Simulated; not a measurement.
# Fermi surface of Ag₃Sb (space group P-6m2, No. 187)

```yaml
crystal:
  lattice:
    - [3.14319, 0.00000, 0.00000]
    - [-1.57160, 2.72208, 0.00000]
    - [0.00000, 0.00000, 9.61556]
  atoms:
    - { symbol: Ag, position: [0.00000, 0.00000, 0.50000] }
    - { symbol: Ag, position: [0.33333, 0.66667, 0.26448] }
    - { symbol: Ag, position: [0.33333, 0.66667, 0.73552] }
    - { symbol: Sb, position: [0.00000, 0.00000, 0.00000] }
```

Method: DFT PBEsol, spin-orbit coupling, plane waves, PAW; levels and slopes on a dense k mesh at the converged density. Non-magnetic. k mesh for the levels: 24×24×8. Cell and positions as given, without relaxation (residual pressure −5 GPa). The cell comes from a database of computed structures, not from a measurement.

### 1. The sheets

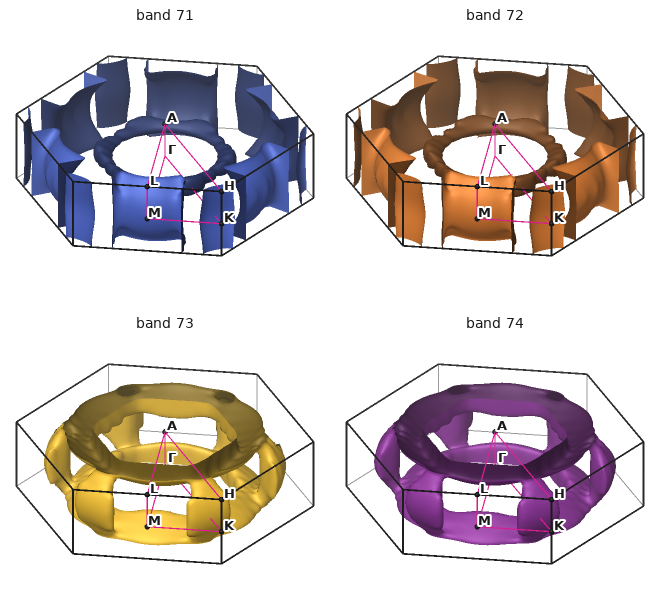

The figure shows the computed Fermi surface of this crystal. Each panel holds one band. The brighter face of a sheet looks towards empty states.

Question: Summarise the topology of this Fermi surface.

Answer: Four bands cross the Fermi level; this is a three-dimensional metal.

Band 71: one hole pocket in a ring or shell around Γ (1.6 % of the zone) and five open hole tubes parallel to Γ–A.
Band 72: one hole pocket in a ring or shell around Γ (1.8 % of the zone) and five open hole tubes parallel to Γ–A.
Band 73: one open electron tube parallel to Γ–A.
Band 74: one open electron tube parallel to Γ–A.

Question: What does the calculation give for N(E_F) and the Drude plasma frequency?

Answer: The density of states at the Fermi level is 1.3 states/eV per primitive cell. The intraband plasma frequencies along the cartesian axes x, y and z of the cell as given are 6.9, 6.9 and 5.6 eV.

### 2. Cuts and bands

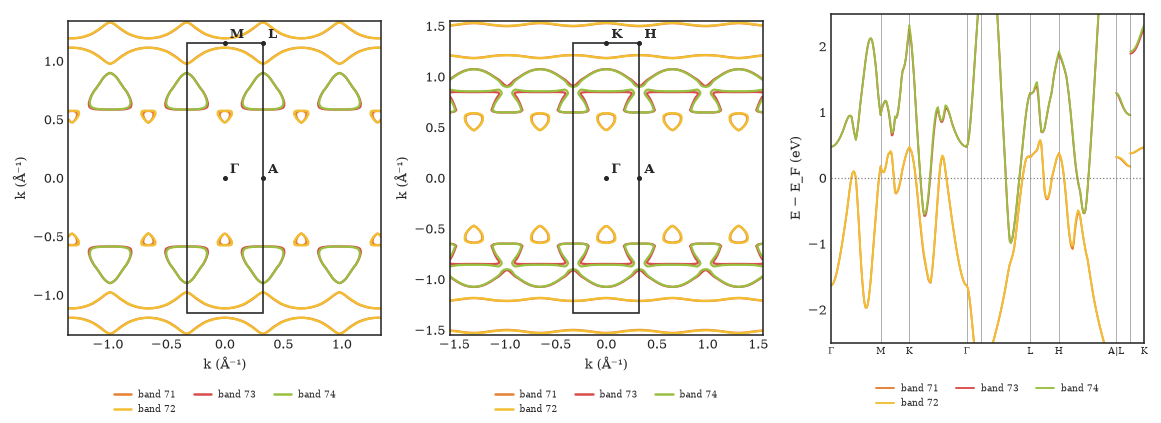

This crystal: cuts through the Fermi surface in the plane through Γ, A and M and the plane through Γ, A and K, and the bands that cross the Fermi level.

Question: For each band, read its level at the labelled points (eV from the Fermi level).

Answer:
```
   band      Γ      A      K      H      M      L
band 71  −1.63  below  +0.46  +0.37  +0.17  +0.32
band 72  −1.63  below  +0.47  +0.38  +0.17  +0.32
band 73  +0.48  above  +2.26  +1.89  +0.96  +1.29
band 74  +0.48  above  +2.32  +1.92  +0.96  +1.29
```

Negative values are filled states; "above" and "below" lie outside the plotted window.

### 3. Weight on the atoms

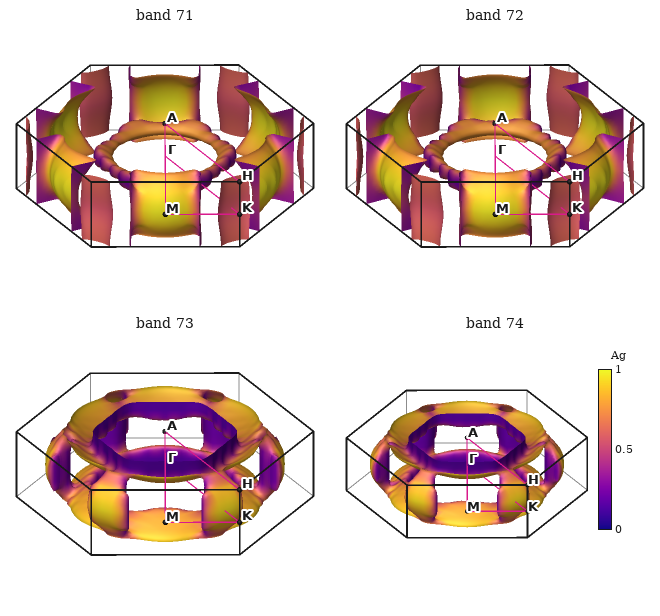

Fermi surface of this crystal, coloured by the weight of the states on Ag (Voronoi cells).

Question: On which elements do the states at the Fermi level lie?

Answer: Band 71: Ag (66 %) and Sb (34 %). Band 72: Ag (65 %) and Sb (35 %). Band 73: Ag (57 %) and Sb (43 %). Band 74: Ag (57 %) and Sb (43 %).

### 4. Speeds

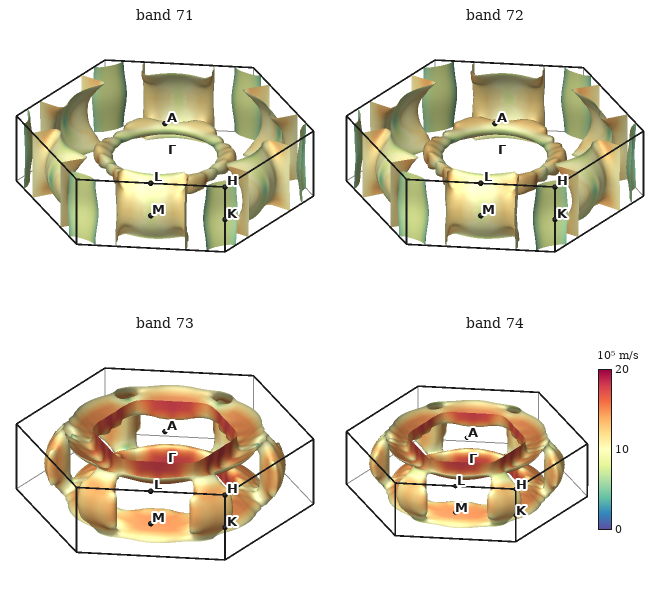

Fermi surface of this crystal, coloured by the Fermi speed.

Question: How fast are the electrons on each sheet?

Answer: Band 71: 5.7 to 13 × 10⁵ m/s over most of the sheet, 9.7 × 10⁵ m/s on average over states. Band 72: 5.8 to 13 × 10⁵ m/s over most of the sheet, 10 × 10⁵ m/s on average over states. Band 73: 9.6 to 17 × 10⁵ m/s over most of the sheet, 13 × 10⁵ m/s on average over states. Band 74: 9.1 to 17 × 10⁵ m/s over most of the sheet, 13 × 10⁵ m/s on average over states.

### 5. Spin texture

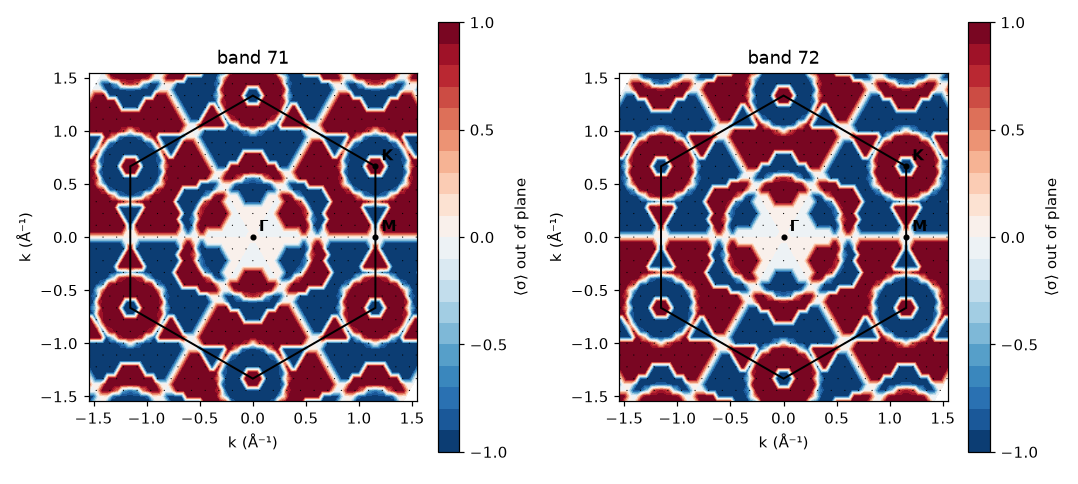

Spin texture of this crystal in the plane k₃ = 0, seen along b₁ × b₂: arrows give the in-plane part of ⟨σ⟩, colours the part out of the plane.

This part used a mesh of 36×36×1 points.

Question: How is the spin locked to momentum in these bands?

Answer: Band 71 (it crosses the Fermi level in this plane): the spin expectation value has a mean length of 0.8, almost wholly out of the plane; its out-of-plane part is +1.0 at the labelled K point and −1.0 at the opposite point. Band 72 (it crosses the Fermi level in this plane): the spin expectation value has a mean length of 0.8, almost wholly out of the plane; its out-of-plane part is −1.0 at the labelled K point and +1.0 at the opposite point.

Question: Why are these bands spin-split?

Answer: The structure has no inversion centre, so spin-orbit coupling splits the pair at general k (symmetry can keep it degenerate on some lines and at time-reversal-invariant points), and the spin at −k is opposite to that at k. Bands 71 and 72 lie up to 0.04 eV apart in this plane.

Necks and pockets thinner than about two mesh steps aren't resolved, so separate pockets may in truth be joined.

Time for the whole run: 11 min on 1 thread of Intel(R) Xeon(R) Platinum 8259CL CPU @ 2.50GHz (Skylake/Cascade Lake), on a shared host, peak memory 1.9 GiB.
